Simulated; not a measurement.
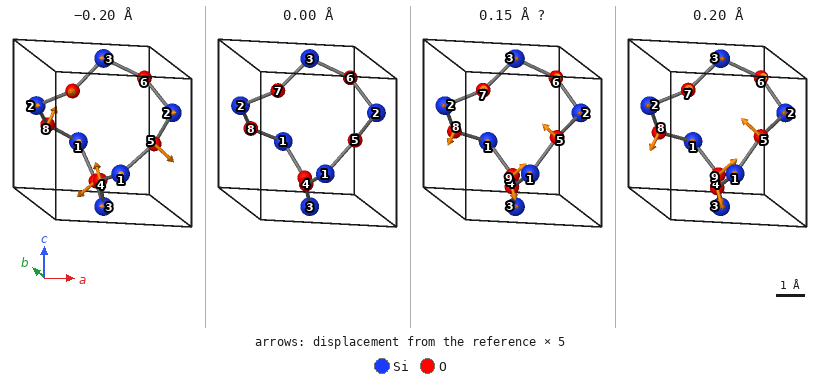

A crystal of SiO2 (P3_121): a normal mode at the zone centre (one arbitrary combination within a set of 2 degenerate modes) is frozen in with the cell fixed, the amplitude being the largest displacement of an atom. Style: ball-and-stick. Shown: the cell of the calculation, slightly off an axis. Orange arrows: displacements from the reference.

These are results of DFT PBE, scalar-relativistic, plane waves, PAW, not measurements. Settings: plane-wave cutoff 420 eV; k-point mesh 6 × 6 × 4; occupations gaussian; smearing width 0.05 eV; no spin polarisation. Energies (free energies at the smearing named) are counted from the relaxed crystal.

| largest displacement (Å) | energy change (meV/cell) |
| --- | --- |
| −0.200 | 72.7 |
| −0.150 | 38.3 |
| −0.100 | 16.2 |
| −0.050 | 3.9 |
| 0.000 | 0.0 |
| 0.050 | 3.9 |
| 0.100 | 16.2 |
| 0.150 | ? |
| 0.175 | 53.6 |
| 0.200 | 72.4 |

> Fill in the missing row.

A straight line between the two neighbours gives 41.1 meV/cell. A cubic through the four nearest rows (0.050, 0.100, 0.175, 0.200) gives, with Lagrange weights, (−0.0667)(3.9) + (0.3333)(16.2) + (1.0667)(53.6) + (−0.3333)(72.4) = 38.2 meV/cell. The calculation gives 38.2 meV/cell, so the cubic is right to the digits shown and the straight line 2.9 meV/cell too high, as the curve bends upwards here.

The whole profile:

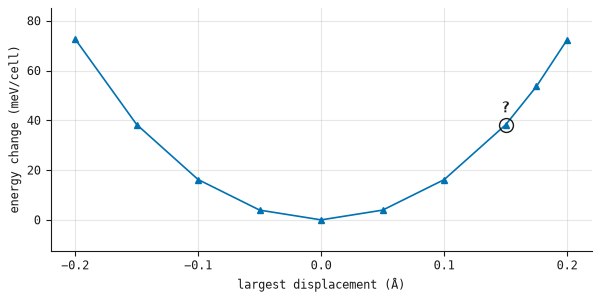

Wall times, where recorded: PBE single point (10 runs, 9 atoms), 7.6 to 32 s each; PBE phonon run, 3.5 min. They ran on 2 threads of Intel Xeon at 2.5 GHz (Skylake/Cascade Lake). Launch command: `dft run input.yaml --threads 2 --pin off --max-ram 5120MiB --backend cpu --events-out ev --progress --plain --runs-dir out`. This isn't a like-for-like benchmark. The hosts were shared with other jobs. The program was a development build.
